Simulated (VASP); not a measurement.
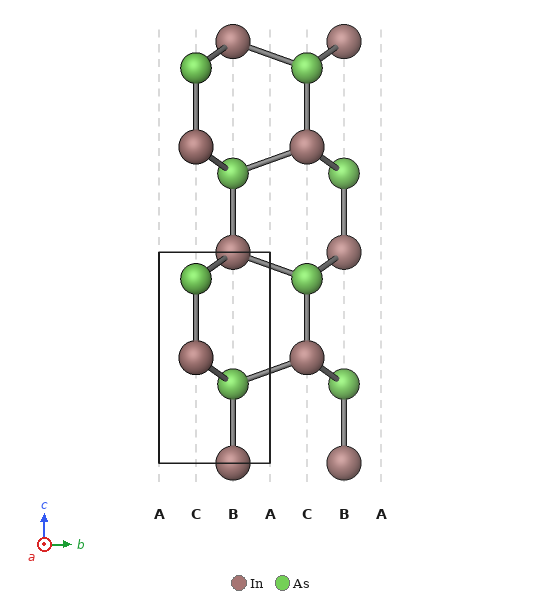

Projection along an edge of the hexagonal mesh, stacking direction c upwards. The dashed lines mark the three columns A (0, 0), B (1/3, 2/3) and C (2/3, 1/3). The sequence starts with the first layer at or above the cell's origin.

System InAs; source of the atomic positions: the end point of a relaxation with VASP Kohn-Sham DFT of a periodic cell, SCAN, VASP PAW PBE potentials, recommended in VASP.

**Give the sequence of layers in one repeat, with element and column.**

In(B) – As(B) – In(C) – As(C) (four layers in 7.07 Å).

**How are the As layers alone stacked?**

As layers alone: BC, the hexagonal close-packed type.

**Which positions between or in the As layers do the other atoms fill?**

In: two tetrahedral sites in each hexagonal cell.

**What short polytype symbol fits?**

Polytype symbol 2H, the symbol of a tetrahedral polytype (number of double layers in the repeat and lattice).

Run time: the SCAN cell relaxation behind this (4 atoms in its input) took 18 min (wall time) on one MPI rank of Intel Xeon 6975P-C (Granite Rapids). Command: `mpirun -np 1 vasp_std > vasp.out`. The host was shared, so the time is rough.
